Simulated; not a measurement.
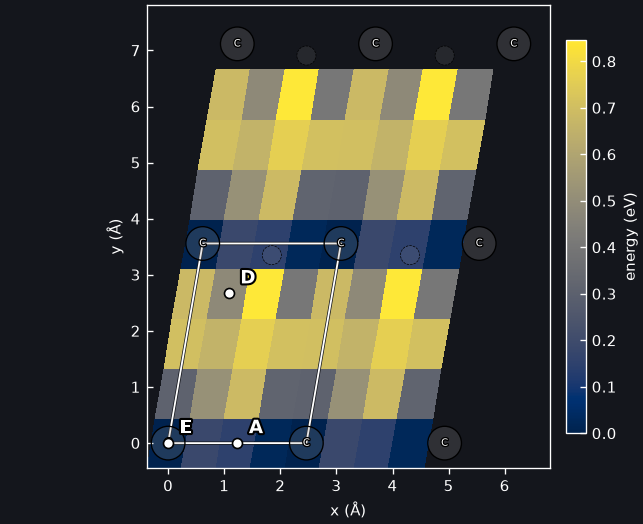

Cu on a C(111) slab cut from the Fmmm phase, its upper half relaxed before the scan (24 atoms of substrate and one adsorbate in a 2 × 2 cell). Cu is moved over the surface cell at a fixed height above a rigid substrate; the origin of the map has the adsorbate above C21; the height is held at 2.80 Å. Places are given modulo a cell vector. The map is drawn in real space over the plane of the surface. The grid has 4 × 4 points. Places are given in fractions of the 1 × 1 surface cell. Energies are in eV, from the lowest grid point. Energies and slopes of some neighbouring points disagree (a jump in structure or state, or too coarse a mesh). The magnetic moment jumps between some neighbouring points. At a fixed height the lowest place need not be the adsorption site. Theory: DFT PBE+D3(BJ), scalar-relativistic, plane waves, PAW. Settings: cutoff 420 eV, k-mesh 6×4×1, gaussian smearing 0.05 eV, spin-polarised.

The picture shows one coloured cell a grid point, labelled circles for the atoms of the top layer and small ones for the second layer, the outline of one cell of the 2 × 2 shown, lettered points.

Q: Rank the lettered points by energy, lowest first.

A: E (0.00 eV), A (0.15 eV), D (0.48 eV).

PAW datasets: the set soft_1.

Time and hardware: a run of the calculation behind this (25 atoms in its input) took 90 min on 4 threads of Arm Neoverse V1. The command was `dft run input.yaml --threads 4 --pin off --max-ram 12288MiB --backend cpu --events-out ev --progress --plain --runs-dir out`. The host was shared with other jobs. The program was a development build.
